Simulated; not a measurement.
## Geometry relaxation, with input and output: ZnO (part 2 of 2)

Continued. System: ZnO (P6₃mc, 4 atoms in the cell). Method: DFT HSE06, scalar-relativistic, plane waves, PAW, no spin polarisation; cutoff 420 eV, 6×6×4 k-mesh, Gaussian smearing of 0.02 eV. The structure derives from an entry of the Crystallography Open Database.

Geometry of the input (Å; fractional positions):
```
3.3144  0.0000  0.0000
-1.6572  2.8704  0.0000
0.0000  0.0000  5.3222
Zn 0.3333  0.6667  0.4992
Zn 0.6667  0.3333  -0.0008
O  0.6667  0.3333  0.3799
O  0.3333  0.6667  0.8799
```

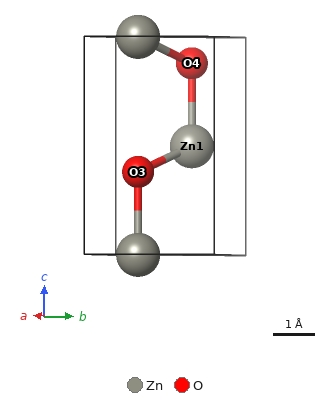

*The geometry at step 1 of the log (ball-and-stick view of the cell of the calculation, seen at an oblique angle; atoms are numbered from 1 in the order of the input).*

The program's output, continued
```
SCF iter   1: F=—  HF=-7773.344531 eV  |F-HF|=—  |Δ(HF+E_count)|=         —  Δρ=2.33e-4  dr2=1.14e-5  ethr=6.27e-7  ⟨swp⟩=5.1  Hψ=2385  notcnv=0
preconditioner: auto → none  [insulator: Δε(μ)=2.376 eV  Ē_g=15.033 eV  σ=0.020 eV  W_gap=1.00  n_scr=22 (ndim 8)  ℏωp=31.3 eV  f_vac=0.059  D(μ)=0.00/eV (n_scr^D=0)]
SCF iter   2: F=—  HF=-7773.344526 eV  |F-HF|=—  |Δ(HF+E_count)|=   4.74e-6  Δρ=9.04e-5  dr2=1.44e-5  ethr=2.89e-8  ⟨swp⟩=2.1  Hψ=846  notcnv=0
SCF iter   3: F=—  HF=-7773.344732 eV  |F-HF|=—  |Δ(HF+E_count)|=   2.06e-4  Δρ=1.05e-4  dr2=4.47e-6  ethr=3.75e-9  ⟨swp⟩=5.0  Hψ=1690  notcnv=0
iter 4 solved again at ethr=2.84e-10 eV; its pass at ethr=3.75e-9 eV (dr2=1.02e-7 eV) is discarded
SCF iter   4: F=—  HF=-7773.344729 eV  |F-HF|=—  |Δ(HF+E_count)|=   2.52e-6  Δρ=1.93e-5  dr2=2.59e-7  ethr=2.84e-10  ⟨swp⟩=2.0  Hψ=2007  notcnv=0
SCF iter   5: F=-7773.344731 eV  HF=-7773.344731 eV  |F-HF|=8.04e-8  |Δ(HF+E_count)|=   1.75e-6  Δρ=1.36e-5  dr2=8.54e-8  ethr=2.84e-10  ⟨swp⟩=4.0  Hψ=1554  notcnv=0
SCF 5 stopped early in 5 iterations: F = -7773.344731 eV  dr2 = 8.54e-8
  Residual-converged pass: ⟨swp⟩=2.0  Hψ=820  notcnv=0  max |occ|·‖R‖ = 6.2e-6 eV (tolerance 6.3e-6 eV)  dr2=8.55e-8  dr2_onsite=1.61e-8  max |Δocc| = 0.0e0
hybrid outer 1: dexx = +2.242e-4 eV, tail = 2.23e-6 eV
Exchange kernel: α = 0.2500, screened, ω = 0.2079 Å⁻¹, Wigner–Seitz truncation, v(0) = 1045.0554 eV·Å³, q-mesh 6×6×4, nearest image of the exchange supercell L = 19.88 Å, pair-density grid 20×20×30, without the augmentation charges, whose exchange is taken in its separable form by FFT convolution over the k-point mesh (sized by the pseudopotential files, 20×20×36 at the most), smooth part of the exact exchange by density-matrix convolution
Frozen-core exchange: fock
SCF iter   1: F=—  HF=-7773.344732 eV  |F-HF|=—  |Δ(HF+E_count)|=         —  Δρ=1.70e-5  dr2=1.58e-7  ethr=3.10e-8  ⟨swp⟩=4.2  Hψ=1081  notcnv=0
preconditioner: auto → none  [insulator: Δε(μ)=2.375 eV  Ē_g=15.033 eV  σ=0.020 eV  W_gap=1.00  n_scr=22 (ndim 8)  ℏωp=31.3 eV  f_vac=0.059  D(μ)=0.00/eV (n_scr^D=0)]
SCF iter   2: F=—  HF=-7773.344732 eV  |F-HF|=—  |Δ(HF+E_count)|=   4.68e-8  Δρ=6.55e-6  dr2=2.78e-8  ethr=4.03e-10  ⟨swp⟩=3.1  Hψ=1178  notcnv=0
SCF iter   3: F=—  HF=-7773.344732 eV  |F-HF|=—  |Δ(HF+E_count)|=   7.24e-8  Δρ=5.24e-6  dr2=1.30e-8  ethr=4.13e-11  ⟨swp⟩=4.0  Hψ=1503  notcnv=0
SCF iter   4: F=—  HF=-7773.344732 eV  |F-HF|=—  |Δ(HF+E_count)|=   4.64e-9  Δρ=1.36e-6  dr2=9.54e-10  ethr=3.23e-11  ⟨swp⟩=3.0  Hψ=1133  notcnv=0
SCF iter   5: F=—  HF=-7773.344732 eV  |F-HF|=—  |Δ(HF+E_count)|=   1.46e-9  Δρ=7.74e-7  dr2=1.74e-10  ethr=1.84e-12  ⟨swp⟩=3.6  Hψ=1236  notcnv=0
SCF iter   6: F=-7773.344732 eV  HF=-7773.344732 eV  |F-HF|=6.37e-12  |Δ(HF+E_count)|=  1.02e-10  Δρ=2.31e-7  dr2=2.58e-11  ethr=1.00e-12  ⟨swp⟩=2.6  Hψ=858  notcnv=0
SCF 6 converged in 6 iterations: F = -7773.344732 eV  dr2 = 2.58e-11
  Residual-converged pass: ⟨swp⟩=3.3  Hψ=1197  notcnv=0  max |occ|·‖R‖ = 2.5e-7 eV (tolerance 2.7e-7 eV)  dr2=2.73e-11  dr2_onsite=4.00e-12  max |Δocc| = 0.0e0
hybrid outer 2: dexx = +7.418e-8 eV, tail = 1.67e-9 eV, Δε = 5.69e-4 eV (about 1.84e-5 eV left of the loop's levels), ΔF = 3.69e-3 eV/Å (tail 5.49e-4)
Exchange kernel: α = 0.2500, screened, ω = 0.2079 Å⁻¹, Wigner–Seitz truncation, v(0) = 1045.0554 eV·Å³, q-mesh 6×6×4, nearest image of the exchange supercell L = 19.88 Å, pair-density grid 20×20×30, without the augmentation charges, whose exchange is taken in its separable form by FFT convolution over the k-point mesh (sized by the pseudopotential files, 20×20×36 at the most), smooth part of the exact exchange by density-matrix convolution
Frozen-core exchange: fock
SCF iter   1: F=—  HF=-7773.344732 eV  |F-HF|=—  |Δ(HF+E_count)|=         —  Δρ=6.73e-7  dr2=2.36e-10  ethr=2.33e-11  ⟨swp⟩=7.1  Hψ=1387  notcnv=0
SCF iter   2: F=-7773.344732 eV  HF=-7773.344732 eV  |F-HF|=1.82e-11  |Δ(HF+E_count)|=  8.28e-11  Δρ=2.60e-7  dr2=2.84e-11  ethr=1.00e-12  ⟨swp⟩=3.0  Hψ=951  notcnv=0
SCF 7 converged in 2 iterations: F = -7773.344732 eV  dr2 = 2.84e-11
  Residual-converged pass: ⟨swp⟩=3.3  Hψ=1221  notcnv=0  max |occ|·‖R‖ = 2.6e-7 eV (tolerance 2.7e-7 eV)  dr2=2.94e-11  dr2_onsite=8.16e-12  max |Δocc| = 0.0e0
hybrid outer 3: dexx = +5.028e-11 eV, tail = 8.24e-11 eV, Δε = 6.30e-6 eV (about 1.50e-6 eV left of the loop's levels), ΔF = 5.53e-4 eV/Å (tail 3.29e-4)
relax step   2: F+E_penalty+E_count = -7773.34473236 eV  Δ(F+E_penalty+E_count) = -4.545e-5 eV  max|allowed force component| = 3.357e-3 eV/Å  Δτ_max = 0.0007 Å  P = -7.431 GPa  Ω = 50.633 Å³  energy of the carried Pulay correction = -2.345e-6 eV  fix = [volume]  reactions: volume -7.431 GPa  (13 SCF iters, accepted)
Exchange kernel: α = 0.2500, screened, ω = 0.2079 Å⁻¹, Wigner–Seitz truncation, v(0) = 1045.0554 eV·Å³, q-mesh 6×6×4, nearest image of the exchange supercell L = 19.88 Å, pair-density grid 20×20×30, without the augmentation charges, whose exchange is taken in its separable form by FFT convolution over the k-point mesh (sized by the pseudopotential files, 20×20×36 at the most), smooth part of the exact exchange by density-matrix convolution
Frozen-core exchange: fock
iter 1 solved again at ethr=8.88e-12 eV; its pass at ethr=1.00e-1 eV (dr2=3.20e-9 eV) is discarded
SCF iter   1: F=—  HF=-7773.344677 eV  |F-HF|=—  |Δ(HF+E_count)|=         —  Δρ=4.66e-6  dr2=2.19e-9  ethr=8.88e-12  ⟨swp⟩=14.7  Hψ=2847  notcnv=6  reapply=3
preconditioner: auto → none  [insulator: Δε(μ)=3.372 eV  Ē_g=15.386 eV  σ=0.020 eV  W_gap=1.00  n_scr=22 (ndim 8)  ℏωp=31.3 eV  f_vac=0.059  D(μ)=0.00/eV (n_scr^D=0)]
SCF iter   2: F=—  HF=-7773.344677 eV  |F-HF|=—  |Δ(HF+E_count)|=   2.33e-9  Δρ=2.63e-6  dr2=1.43e-9  ethr=5.53e-12  ⟨swp⟩=4.0  Hψ=1478  notcnv=0
SCF iter   3: F=—  HF=-7773.344677 eV  |F-HF|=—  |Δ(HF+E_count)|=  4.99e-10  Δρ=1.29e-6  dr2=1.17e-9  ethr=3.42e-12  ⟨swp⟩=3.0  Hψ=1089  notcnv=0
SCF iter   4: F=—  HF=-7773.344677 eV  |F-HF|=—  |Δ(HF+E_count)|=   6.89e-8  Δρ=1.39e-6  dr2=6.10e-10  ethr=1.00e-12  ⟨swp⟩=5.7  Hψ=1735  notcnv=0
SCF iter   5: F=-7773.344677 eV  HF=-7773.344677 eV  |F-HF|=1.09e-10  |Δ(HF+E_count)|=  1.56e-10  Δρ=6.16e-7  dr2=1.23e-10  ethr=1.00e-12  ⟨swp⟩=3.0  Hψ=1033  notcnv=0
SCF 8 converged in 5 iterations: F = -7773.344677 eV  dr2 = 1.23e-10
  Residual-converged pass: ⟨swp⟩=3.2  Hψ=1007  notcnv=0  max |occ|·‖R‖ = 2.7e-7 eV (tolerance 2.7e-7 eV)  dr2=1.13e-10  dr2_onsite=4.91e-11  max |Δocc| = 0.0e0
hybrid outer 1: dexx = +7.864e-8 eV, tail = 5.39e-10 eV
Exchange kernel: α = 0.2500, screened, ω = 0.2079 Å⁻¹, Wigner–Seitz truncation, v(0) = 1045.0554 eV·Å³, q-mesh 6×6×4, nearest image of the exchange supercell L = 19.88 Å, pair-density grid 20×20×30, without the augmentation charges, whose exchange is taken in its separable form by FFT convolution over the k-point mesh (sized by the pseudopotential files, 20×20×36 at the most), smooth part of the exact exchange by density-matrix convolution
Frozen-core exchange: fock
SCF iter   1: F=—  HF=-7773.344677 eV  |F-HF|=—  |Δ(HF+E_count)|=         —  Δρ=7.89e-7  dr2=2.03e-10  ethr=7.49e-12  ⟨swp⟩=12.1  Hψ=1480  notcnv=0
SCF iter   2: F=-7773.344677 eV  HF=-7773.344677 eV  |F-HF|=0.00e0  |Δ(HF+E_count)|=  7.64e-11  Δρ=1.51e-7  dr2=3.35e-12  ethr=1.00e-12  ⟨swp⟩=3.0  Hψ=954  notcnv=0
SCF 9 converged in 2 iterations: F = -7773.344677 eV  dr2 = 3.35e-12
  Residual-converged pass: ⟨swp⟩=3.1  Hψ=1188  notcnv=0  max |occ|·‖R‖ = 2.6e-7 eV (tolerance 2.7e-7 eV)  dr2=2.57e-12  dr2_onsite=5.41e-13  max |Δocc| = 0.0e0
hybrid outer 2: dexx = +6.310e-12 eV, tail = 8.69e-12 eV, Δε = 1.25e-5 eV (about 2.25e-6 eV left of the loop's levels), ΔF = 3.44e-6 eV/Å (tail 5.47e-5)
relax step   3: F+E_penalty+E_count = -7773.34467746 eV  Δ(F+E_penalty+E_count) = +5.490e-5 eV  max|allowed force component| = 3.394e-3 eV/Å  Δτ_max = 0.0000 Å  P = -7.431 GPa  Ω = 50.633 Å³  fix = [volume]  reactions: volume -7.431 GPa  stress off target by 4.87e-2 GPa on what of the cell is left free  SCF on the basis re-selected at this cell (its energy is not comparable with the rows above)  (7 SCF iters)
basis re-selected at this cell: Δ(F+E_penalty+E_count) = +5.490e-5 eV, ΔP = -0.000 GPa vs the last step (what re-selecting the basis moved, of the pressure what is left beyond the Pulay correction that the steps carried, after the strain that the cell walked since its last selection, with what the two solves' SCF thresholds leave and, on support functions, any second-order correction that the steps lacked; it is no measure of the basis error at this ecutwfc). This SCF's stress stands 4.87e-2 GPa from its target on what of the cell is left free (relax.cell.stress_tol is 1.00e-1 GPa) and its largest allowed force component is 3.39e-3 eV/Å (relax.f_tol is 1.00e-2 eV/Å): within both
hybrid SCF converged: 2 outer / 7 inner (+0 warm-up), last move |dexx| = 6.31e-12 eV, tail = 8.69e-12 eV
Stability not checked: this state was not tested for a lower state beside it, because the functional holds exact exchange (a hybrid, or Hartree-Fock), whose exchange loop this test does not read (fock_operator; see scf.lower_state_search)
Free energy (F): -7773.344677 eV
Frozen-core exchange: fock
Harris-Foulkes:  -7773.344677 eV  (|F-HF|=0.00e0)
Internal energy: -7773.344677 eV  (E = F + TS)
E sigma→0 (E₀):  -7773.344677 eV
Fermi energy:    6.273077 eV
--- Per-component energies (eV) ---
  E_band       = -33.337783
  E_kinetic    = 609.835448
  E_local      = -4117.096048  (includes V_loc(G=0)·N_el)
  E_nonlocal   = 1341.433009
  E_hartree    = 1699.955152
  E_xc         = -332.968483
  E_vxc        = -229.245090  (∫ρ·V_xc dr)
  E_exx        = -122.338015  (= α·E_x^exact, valence–valence)
  E_paw        = -3951.107249  (= ΣΔE_a)
  E_vpaw       = -793.503406  (= ΣTr[D̂ρ^β])
  E_aug_tail   = 0.003962  (compensation charges beyond the density's cutoff)
  E_ewald      = -2902.290467
  E_core_change = 1.228014  (= ΣΔE_core)
  E_smearing   = -0.000000  (= −TS)
  E_closure    = 0.000002  (closes the sum)
  Σ components = -7773.344677   (vs F -7773.344677, Δ=0.00e0)
--- Forces (eV/Å), atoms counted from 1 ---
  atom   1  Zn    -0.00000000    -0.00000000     0.00339592
  atom   2  Zn     0.00000000     0.00000000     0.00339592
  atom   3  O     -0.00000000    -0.00000000    -0.00339155
  atom   4  O      0.00000000     0.00000000    -0.00339155
  max |Σ_I F_I| component: 8.74e-6 eV/Å
--- Stress (GPa, compression-positive) ---
       -7.455419      -0.000000      -0.000000
       -0.000000      -7.455419      -0.000000
       -0.000000      -0.000000      -7.382350
  P = ⅓ Tr σ = -7.4311 GPa (-74.311 kbar)
--- Band table (eV; the first three rows and the last of 21) ---
  k-point 0: bands = ["-13.9015", "-13.2460", "-1.3986", "-1.3986", "-1.3611", "-1.2315", "-1.2315", "-0.5330", "-0.5330", "-0.5079", "-0.3648", "-0.3648", "0.2713", "4.3189", "4.3189", "5.0332", "5.0856", "5.0856", "7.4604", "12.0446", "15.1351", "19.7615"]
  k-point 1: bands = ["-13.8089", "-13.3454", "-1.3899", "-1.3845", "-1.3845", "-1.2672", "-1.2672", "-1.0277", "-0.5000", "-0.5000", "-0.3805", "-0.3805", "1.2188", "4.1293", "4.4332", "4.4332", "4.9753", "4.9753", "8.4920", "11.5046", "15.5984", "19.1953"]
  k-point 2: bands = ["-13.5806", "-13.5806", "-1.3569", "-1.3569", "-1.3364", "-1.3364", "-1.3364", "-1.3364", "-0.4318", "-0.4318", "-0.4318", "-0.4318", "2.6678", "2.6678", "4.7061", "4.7061", "4.7061", "4.7061", "10.1495", "10.1495", "16.9861", "16.9861"]
  k-point 20: bands = ["-13.1240", "-13.1240", "-1.1886", "-1.1886", "-1.0920", "-1.0920", "-0.6659", "-0.6659", "-0.5243", "-0.5243", "-0.0832", "-0.0832", "1.1286", "1.1286", "2.3658", "2.3658", "3.9344", "3.9344", "14.8133", "14.8133", "14.8209", "14.8209"]
--- Relaxed structure (2 steps of the walk, 2 accepted, 1 SCFs on fresh bases) ---
  F+E_penalty+E_count = -7773.34467746 eV   max|allowed force component| = 3.394e-3 eV/Å   (the final SCF, on the basis selected at the relaxed cell)
  cell:  # Å, volume = 50.6328 Å³
    - [3.31304146443853, 5.0877192508855635e-20, 1.150302894009214e-34]
    - [-1.656520732219265, 2.8691780719949658, -5.75151447004607e-35]
    - [1.847109420176942e-34, 0.0, 5.326569423040889]
  atoms:
    - { symbol: Zn, position: [0.3333333333333334, 0.6666666666666669, 0.49928565390078666] }
    - { symbol: Zn, position: [0.6666666666666666, 0.3333333333333334, -0.0007143460992132838] }
    - { symbol: O, position: [0.6666666666666666, 0.3333333333333334, 0.37972434609921324] }
    - { symbol: O, position: [0.3333333333333334, 0.6666666666666669, 0.8797243460992132] }
```

Trajectory as extended XYZ (Å, eV, eV/Å), 3 frames, from step=1 to step=3
```
4
Lattice="3.3144 0.0000 0.0000 -1.6572 2.8704 0.0000 0.0000 0.0000 5.3222" Properties=species:S:1:pos:R:3:forces:R:3 step=1 energy=-7773.34469 pressure_GPa=-7.43
Zn    0.0000    1.9136    2.6566    0.0000   0.0000   0.0038
Zn    1.6572    0.9568   -0.0045    0.0000   0.0000   0.0038
O     1.6572    0.9568    2.0217    0.0000   0.0000  -0.0038
O     0.0000    1.9136    4.6827    0.0000   0.0000  -0.0038
4
Lattice="3.3130 0.0000 0.0000 -1.6565 2.8692 0.0000 0.0000 0.0000 5.3266" Properties=species:S:1:pos:R:3:forces:R:3 step=2 energy=-7773.34473 pressure_GPa=-7.43
Zn    0.0000    1.9128    2.6595    0.0000   0.0000   0.0034
Zn    1.6565    0.9564   -0.0038    0.0000   0.0000   0.0034
O     1.6565    0.9564    2.0226    0.0000   0.0000  -0.0034
O     0.0000    1.9128    4.6859    0.0000   0.0000  -0.0034
4
Lattice="3.3130 0.0000 0.0000 -1.6565 2.8692 0.0000 0.0000 0.0000 5.3266" Properties=species:S:1:pos:R:3:forces:R:3 step=3 energy=-7773.34468 pressure_GPa=-7.43
Zn    0.0000    1.9128    2.6595    0.0000   0.0000   0.0034
Zn    1.6565    0.9564   -0.0038    0.0000   0.0000   0.0034
O     1.6565    0.9564    2.0226    0.0000   0.0000  -0.0034
O     0.0000    1.9128    4.6859    0.0000   0.0000  -0.0034
```

Key numbers

| quantity | value |
| --- | --- |
| outcome | converged |
| space group (tolerance 0.01 Å) | P6₃mc (186) |
| electrons treated | 36 |
| free energy | −7773.3447 eV |
| Fermi energy | 6.273 eV |
| gap on the k-point mesh | 2.37 eV |
| pressure | −7.43 GPa |
| final volume | 50.63 Å³ |
| largest force (length of the vector) at the end | 0.003 eV/Å |
| final cell | a = 3.313 Å, b = 3.313 Å, c = 5.327 Å, α = 90.00°, β = 90.00°, γ = 120.00° |
| hardware | 4 threads of Intel Xeon @ 2.50GHz (Skylake/Cascade Lake), 189 GiB of memory available, shared host |
| wall time | 2.9 min (CPU time 7.5 min) |
| peak memory | 1.5 GiB |

Remarks

The cell is under a tension of 7.4 GPa at this level, so it is not at its volume of zero pressure.
